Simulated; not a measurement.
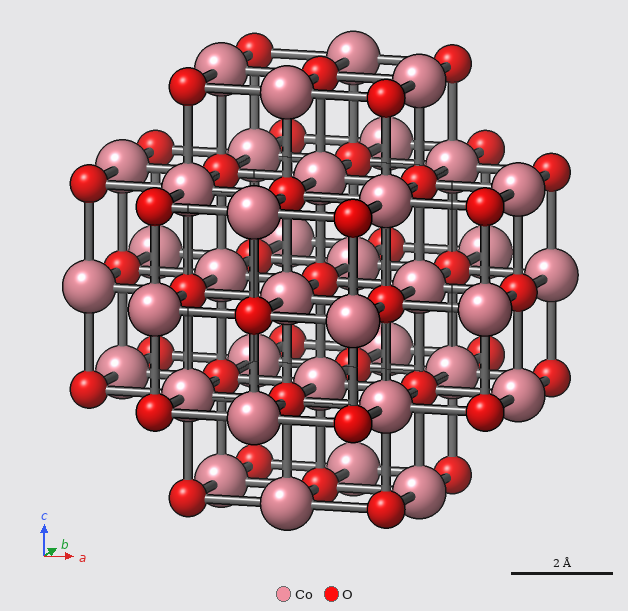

The crystal in a ball-and-stick representation, seen slightly off an axis. The frame is the conventional unit cell; atoms at its boundary are shown with their periodic copies. Neighbours across the faces are drawn wherever a bond reaches them. Cell: a = 4.167 Å, b = 4.167 Å, c = 4.167 Å, α = 90.00°, β = 90.00°, γ = 90.00°.

What is this?

- The stoichiometry is CoO.
- It is face-centred cubic, space group Fm-3m (No. 225).
- The prototype is rock salt (NaCl type).
- With Z = 4, the cell contains 4 Co, 4 O.
- Co sits among six O in an octahedral arrangement at about 2.1 Å. O bonds to six Co in an octahedral arrangement at about 2.1 Å.
- The bonds build a three-dimensional framework.

The structure comes from a structure as deposited in the Crystallography Open Database. Earlier steps of the study, as a rule a relaxation of our own, may have changed the cell and positions, so they can lie some per cent off the listed ones. It went into a calculation with the program.

Cost: the PBEsol single point behind this (2 atoms in its input) took 17 s (wall time) on 2 threads of virtual AMD Turin (Zen 5), with a peak memory of 0.55 GiB. The host was shared, so the time is rough. The program was a development build.
